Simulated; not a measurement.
```xyz
3
Lattice="3.2275 0.0000 0.0000 -1.6137 2.7951 0.0000 0.0000 0.0000 6.3125" Properties=species:S:1:pos:R:3 pbc="T T T"
Mo    0.0000    0.0000    3.1562
S     1.6137    0.9317    4.7008
S     0.0000    1.8634    1.6117
```

Space group P-3m1; a cell that goes back to a database of computed crystals (as listed there, or changed since), not necessarily the ambient phase; computed pressure about −3 GPa in this cell.

Level of theory: Kohn-Sham DFT of a periodic cell, PBEsol, built-in PAW.

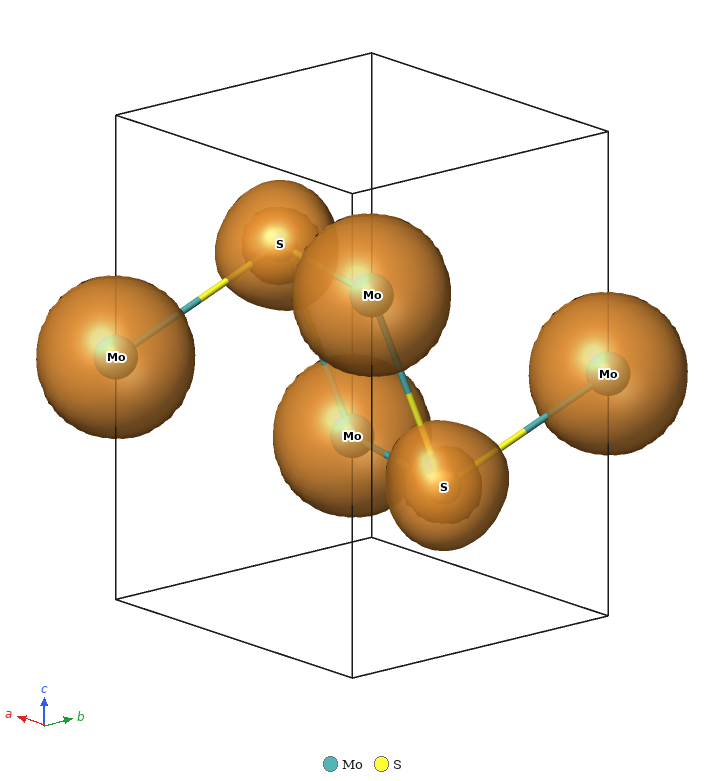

MoS₂. Isosurface of the valence charge density (pseudo) at 1 e/Å³ (orange), seen at an oblique angle. Sticks mark near contacts.

Which contacts does the surface bridge?

Answer. At this value the density breaks into separate islands; it holds about 45 % of the electrons treated as valence (semicore included). It bridges none of the near contacts. It is pinched off along the sampled Mo–S (2.42 Å) contacts. On the grid the lowest density along these lines, outside the cores, is 0.56 e/Å³ (Mo–S, 2.42 Å).

Does the calculation give a band gap?

Answer. It has no gap at the Fermi level in this calculation; for some compounds with open d or f shells that is a failure of the functional, or of the magnetic order tried, and not a property.

Timing: the PBEsol band structure behind this (3 atoms in its input) took 2.7 s of wall time on 2 threads of Arm Neoverse V2, with a peak memory of 0.34 GiB. The command was `dft run input.yaml --threads 2 --pin off --max-ram 5632MiB --backend cpu --events-out ev --progress --plain --runs-dir out`. The host was shared with other jobs. The program was a development build.
